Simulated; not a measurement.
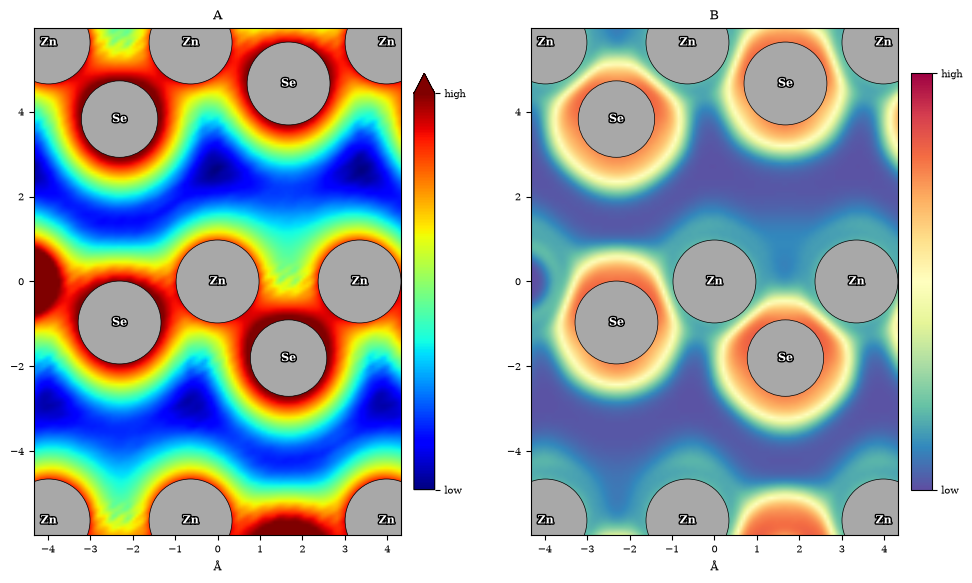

Zn8Se7 (cell charge +2, with a compensating background) (cell with a defect): 2 fields on the (101̄) plane of the calculation cell, with unlabelled colour scales. Grey discs cover the atomic cores.

Method: DFT PBEsol, scalar-relativistic, plane waves, PAW.

Q: Which field does each panel show? The fields are: electron localisation function and valence pseudo-density.

A: Panel A: valence pseudo-density. Panel B: electron localisation function. From the grid: Zn–Se (2.46 Å): ρ is about 0.44 e/Å³ halfway; the ELF is about 0.60 at the midpoint. Zn–Se (2.51 Å): ρ is about 0.41 e/Å³ halfway; the ELF is about 0.55 at the midpoint.

Cost: the PBEsol relaxation behind this (15 atoms in its input) took 3.3 min (wall time) on 4 threads of Intel Xeon Platinum 8488C (Sapphire Rapids), with a peak memory of 1.6 GiB. The host was shared, and the program was a development build.
